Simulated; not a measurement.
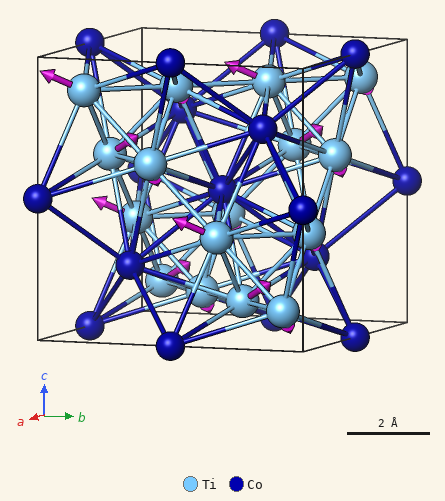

Phonons of solid Ti2Co, at the zone centre. The optical levels lie at 143i (×3), 104i (×2), 120 (×3), 139 (×3), 263 (×3), 450 cm⁻¹. One mode is drawn. Displacements are drawn as purple arrows; their common scale and sign are arbitrary. A ball-and-stick model of the conventional cell (4 times the calculation's cell), seen slightly off an axis. Lengths and directions refer to the drawn axes.

These are results of an electronic-structure code, DFT PBEsol, scalar-relativistic, plane waves, PAW, not measurements. (plane-wave cutoff 420 eV; k-point mesh 10 × 10 × 10; occupations gaussian; smearing width 0.2 eV; collinear spin)

The frequencies depend somewhat on the k-mesh and the smearing.

### Which of these frequencies is the drawn mode's?

The level at 263 cm⁻¹. This is the T₁u mode (triply degenerate; one member of the set is drawn), optical level 5 of 6, counted from below (2 lower levels are imaginary, so the structure is unstable), infrared-active by symmetry. The crystal is a metal, so free carriers screen the infrared response.
